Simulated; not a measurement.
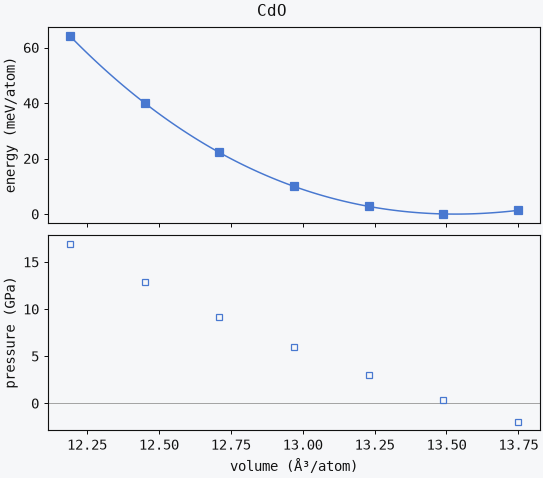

Plotted: energy and pressure against volume for CdO, space group Fm-3m (No. 225).

The given structure:
```xyz
2
Lattice="0.0000 2.3495 2.3495 2.3495 0.0000 2.3495 2.3495 2.3495 0.0000" Properties=species:S:1:pos:R:3 pbc="T T T"
Cd    0.0000    0.0000    0.0000
O     2.3495    2.3495    2.3495
```

Method: plane-wave DFT, no spin polarisation; energies at scaled volumes of the given cell, shape and fractions fixed, counted from the fit's minimum, third-order Birch-Murnaghan fit. Level: PBE.

k mesh 10×10×10; occupations Fermi–Dirac; smearing width 0.05 eV; potentials SPMS NC; wave cutoff 1034 eV; density cutoff 4136 eV.

**How stiff is the solid, and where is its volume at rest?**

A third-order Birch–Murnaghan fit gives V0 = 13.53 Å³/atom, B0 = 127 GPa and B′ = 4.8.

**Read off the course of the pressure.**

It falls from 16.94 GPa at volume 12.19 Å³/atom to −1.94 GPa at 13.75 Å³/atom, and changes sign near 13.53 Å³/atom.

The computed values:

```
volume (Å³/atom)  energy (meV/atom)  pressure (GPa)
           12.19              64.06           16.94
           12.45              39.98           12.86
           12.71              22.19            9.20
           12.97               9.97            5.93
           13.23               2.78            3.01
           13.49               0.05            0.40
           13.75               1.33           -1.94
```

The PBE equation of state behind this (2 atoms in its input) took 9.8 s on 2 threads of Intel Xeon Platinum 8559C (Emerald Rapids). The host was shared, so the time is rough. The program was a development build.
